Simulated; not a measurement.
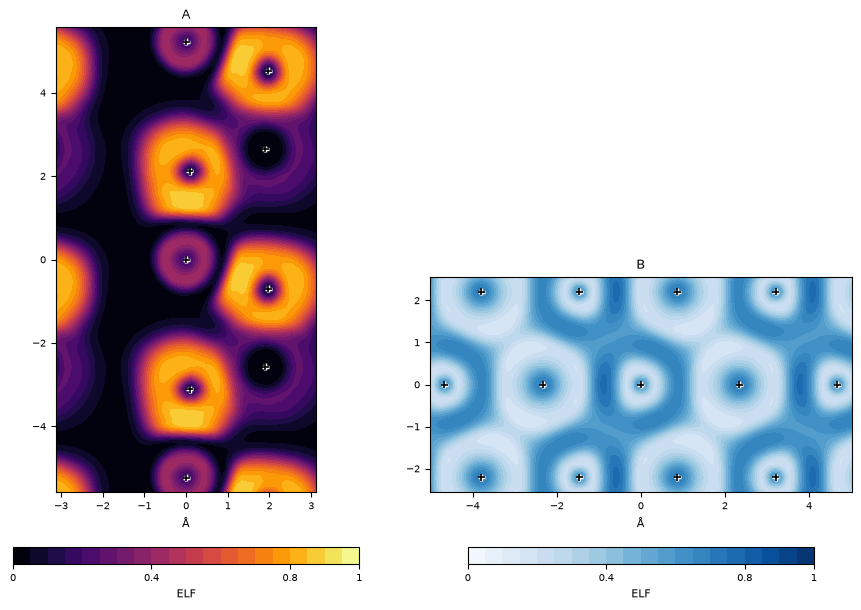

The ELF of 2 systems, each on a plane through atoms (crosses mark nuclei in the plane).

These are results of an electronic-structure code, DFT r2SCAN, scalar-relativistic, plane waves, PAW, not measurements.

System 1: MgGeN₂, the (010) plane of the conventional cell. Space group Pna2₁; a cell that goes back to a database of computed crystals (as listed there, or changed since), not necessarily the ambient phase; computed pressure about −5 GPa in this cell.

```yaml
crystal:
  lattice:
    - [5.55352, 0.00000, 0.00000]
    - [0.00000, 6.66558, 0.00000]
    - [0.00000, 0.00000, 5.22723]
  atoms:
    - { symbol: Mg, position: [0.58516, 0.87660, 0.00027] }
    - { symbol: Mg, position: [0.91484, 0.37660, 0.50027] }
    - { symbol: Mg, position: [0.41484, 0.12340, 0.50027] }
    - { symbol: Mg, position: [0.08516, 0.62340, 0.00027] }
    - { symbol: Ge, position: [0.07353, 0.12581, 0.00740] }
    - { symbol: Ge, position: [0.92647, 0.87419, 0.50740] }
    - { symbol: Ge, position: [0.42647, 0.62581, 0.50740] }
    - { symbol: Ge, position: [0.57353, 0.37419, 0.00740] }
    - { symbol: N, position: [0.60027, 0.85683, 0.40497] }
    - { symbol: N, position: [0.39973, 0.14317, 0.90497] }
    - { symbol: N, position: [0.89973, 0.35683, 0.90497] }
    - { symbol: N, position: [0.10027, 0.64317, 0.40497] }
    - { symbol: N, position: [0.56036, 0.39272, 0.36736] }
    - { symbol: N, position: [0.06036, 0.10728, 0.36736] }
    - { symbol: N, position: [0.93964, 0.89272, 0.86736] }
    - { symbol: N, position: [0.43964, 0.60728, 0.86736] }
```

System 2: SiNi, the (11̄0) plane of the conventional cell. Space group Pmmn; a cell that goes back to a database of computed crystals (as listed there, or changed since), not necessarily the ambient phase; computed without spin polarisation.

Q: Match each panel to its system.

A: Panel A is system 1, MgGeN₂: the plane holds Mg, Ge and N. Ge–N (1.89 Å): the ELF peaks at about 0.85 in the valence shell of N, 0.7 Å from its nucleus, and is about 0.60 at the midpoint. Panel B is system 2, SiNi: the plane holds Si and Ni. Si–Ni (2.33 Å): the ELF peaks at about 0.75 in the valence shell of Si, 0.9 Å from its nucleus, and is about 0.50 at the midpoint.

Timing: of two timed runs behind this (inputs of 4 to 16 atoms), the shorter took 35 s of wall time and the longer 2.8 min, on 2 to 4 threads of Arm Neoverse V1 or Intel Xeon Platinum 8375C (Ice Lake). For example: r2SCAN cell relaxation, 2.8 min on 2 threads. Launch command of the longer: `dft run input.yaml --threads 2 --pin off --max-ram 5120MiB --backend cpu --events-out ev --progress --plain --runs-dir out`. The hosts were shared, and the program was a development build.
